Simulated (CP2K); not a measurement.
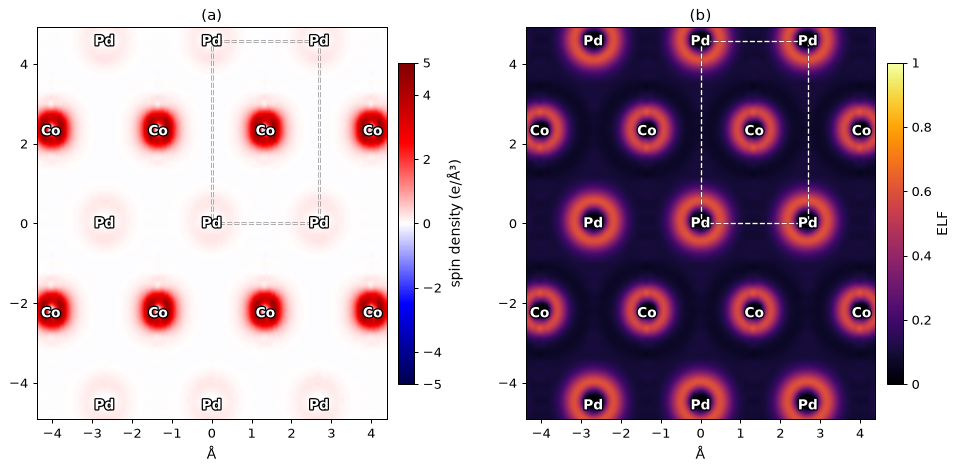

Figure 1: CoPd. (a) spin density; (b) electron localisation function of the up spins on the (100) plane of the cell of the magnetic structure.

Space group P1; a structure from a database of computed crystals, not necessarily the ambient phase; changed on purpose from its base cell (atoms moved at random by about 0.05 A); computed pressure about −9 GPa in this cell; spin-polarised.

Computed with CP2K, Kohn-Sham DFT of a periodic cell, PBEsol, GTH-PBE with UZH-TZVP basis (short-range sets on d metals).

In a pseudopotential calculation such maps are meaningful between the atoms, not at the nuclei.

```
CELL_PARAMETERS angstrom
-0.79340 -0.24472 4.58793
-0.79340 2.57229 0.00000
-3.77312 -1.16379 -2.29396
ATOMIC_POSITIONS crystal
Pd 0.51721 0.00000 0.50304
Pd 0.01721 0.50000 0.50304
Co 0.51507 0.50245 0.00714
Co 0.01507 0.00245 0.00714
```

> Interpret the plot.

The section cuts through Pd and Co sites. Co–Pd (2.63 Å): the ELF is about 0.10 at the midpoint. Pd–Pd (2.69 Å): the ELF is about 0.10 at the midpoint. Co–Co (2.69 Å): the ELF is about 0.10 at the midpoint. Co–Pd (2.67 Å): the ELF is about 0.10 at the midpoint. The features right at Pd and Co lie inside the core regions, where the map follows smoothed inner orbitals and isn't to be read closely. The largest spin moments sit on Co: +2.1 μB (×2) in one cell of 4 atoms, with smaller moments on other sites: Pd (up to +0.15 μB): parallel main moments, as the calculation's own cell holds one site of this kind. The cell of the calculation (2 atoms) carries 2.2 μB of net spin moment.

The PBEsol single point behind this (2 atoms in its input) took 21 min (wall time) on one thread of Arm Neoverse V1. Launch command: `OMP_NUM_THREADS=1 cp2k.psmp -i copd_scf.inp -o copd_scf.out`. The host was shared with other jobs.
